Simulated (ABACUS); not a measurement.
# TiSe2: what the fields show

The calculation's input:

```
INPUT_PARAMETERS
suffix              TiSe2
calculation         scf
basis_type          pw
pseudo_dir          ./
symmetry            1
dft_functional      pbe
ecutwfc             87
pseudo_rcut         10
nspin               1
nbands              27
ks_solver           dav
smearing_method     fd
smearing_sigma      0.00367493
scf_thr             1e-08
scf_nmax            100
mixing_type         broyden
mixing_beta         0.7
cal_force           1
cal_stress          1
out_chg             1
out_pot             2
out_elf             1
```

Command:

```sh
OMP_NUM_THREADS=1 mpirun -np 4 abacus > log
```

Below, planes, directions and counts refer to the conventional cell (a = 3.54 Å, b = 3.54 Å, c = 6.00 Å, α = 90.00°, β = 90.00°, γ = 120.00°).

Space group P-3m1.

Theory: ABACUS, Kohn-Sham DFT of a periodic cell, PBE, PseudoDojo NC SR 0.4.1 PBE standard.

In a pseudopotential calculation such maps are meaningful between the atoms, not at the nuclei.

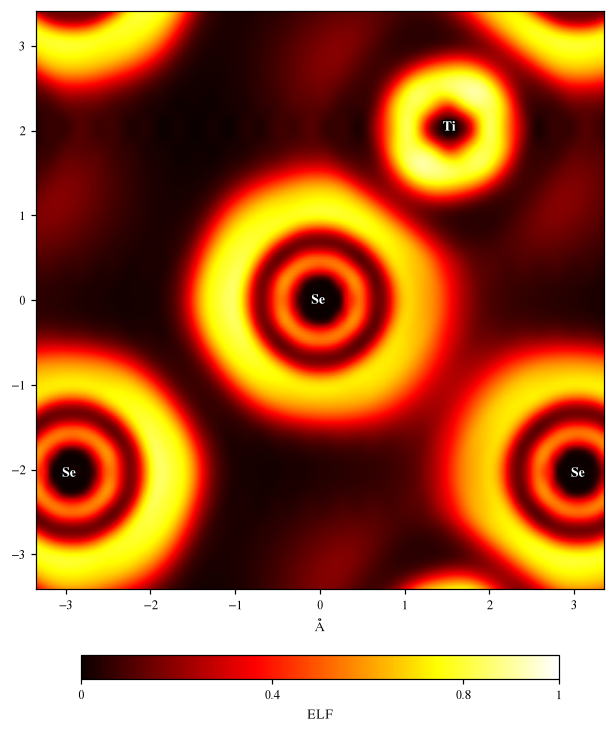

Figure 1. ELF on the (110) plane of the conventional cell.

Question: What do the fields say about this system?

Answer:
- The plane passes through Se and Ti nuclei.
- Ti–Se (2.55 Å): the ELF is about 0.55 at the midpoint.
- The features right at Ti lie inside the core regions, where the map follows smoothed inner orbitals and isn't to be read closely.

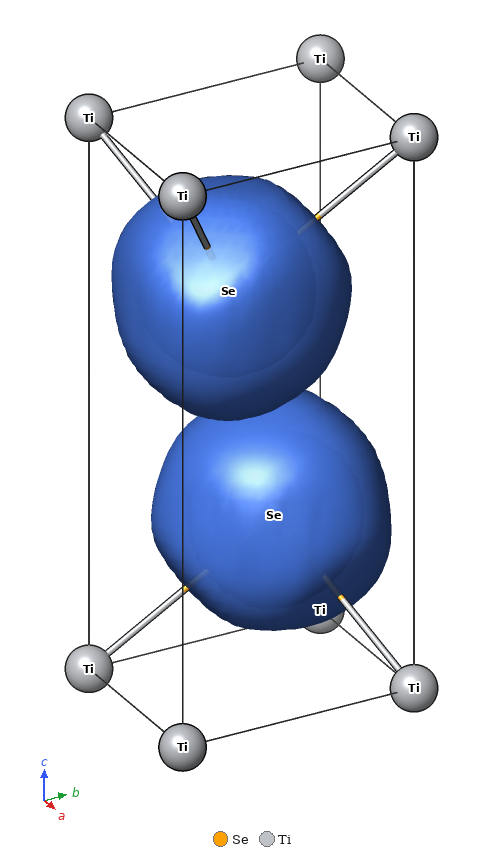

Figure 2. Isosurface of the electron localisation function at 0.65 (blue), seen slightly off an axis. Core shells and regions of very low density are left out. Sticks mark near contacts.

Question: Where are the electrons localised?

Answer: At this value the surface marks out two regions wrapped around Se (the valence shell of each), counted in one cell of 3 atoms. Regions shared between cells count once.

The PBE single point behind this (3 atoms in its input) took 27 s of wall time on 4 MPI ranks of Intel Xeon Gold 6455B (Sapphire Rapids). The host was shared with other jobs.
